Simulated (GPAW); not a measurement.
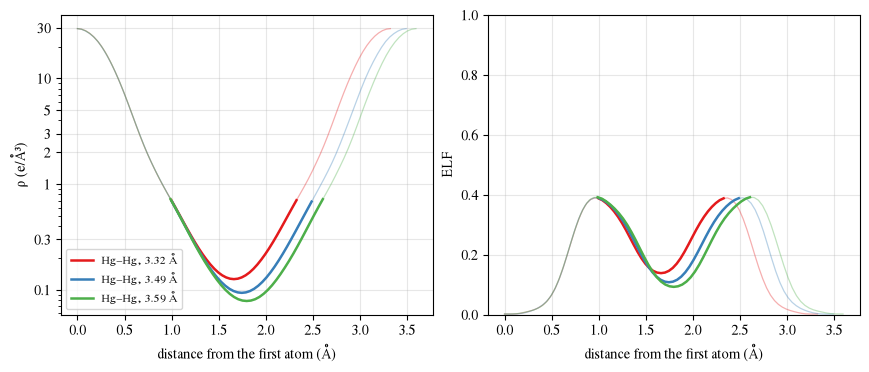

*Hg. Valence electron density and electron localisation function along straight lines between neighbouring atoms. Thin, pale parts lie inside the atomic spheres.*

Space group P-1; a cell that goes back to a database of computed crystals (as listed there, or changed since), not necessarily the ambient phase; computed pressure about −3 GPa in this cell.

Computed with GPAW, Kohn-Sham DFT of a periodic cell, PBEsol, PAW data sets made by gpaw-setup for the functional.

Core electrons are frozen (PAW), and the valence fields are smoothed inside the atomic spheres.

**Compare the contacts.**

Hg–Hg (3.32 Å): the density is about 0.13 e/Å³ at the midpoint; the ELF is about 0.15 at the midpoint; no localised pair shows between them.
Hg–Hg (3.49 Å): ρ is about 0.09 e/Å³ halfway; the ELF is about 0.10 at the midpoint (no shared electron pair shows on this line).
Hg–Hg (3.59 Å): the density is about 0.08 e/Å³ at the midpoint; the ELF is about 0.10 at the midpoint; no localised pair shows between them.

Cost: the PBEsol band structure behind this took 78 s on one thread of Intel Xeon at 2.6 GHz (Ice Lake). The host was shared with other jobs, which can slow a run.
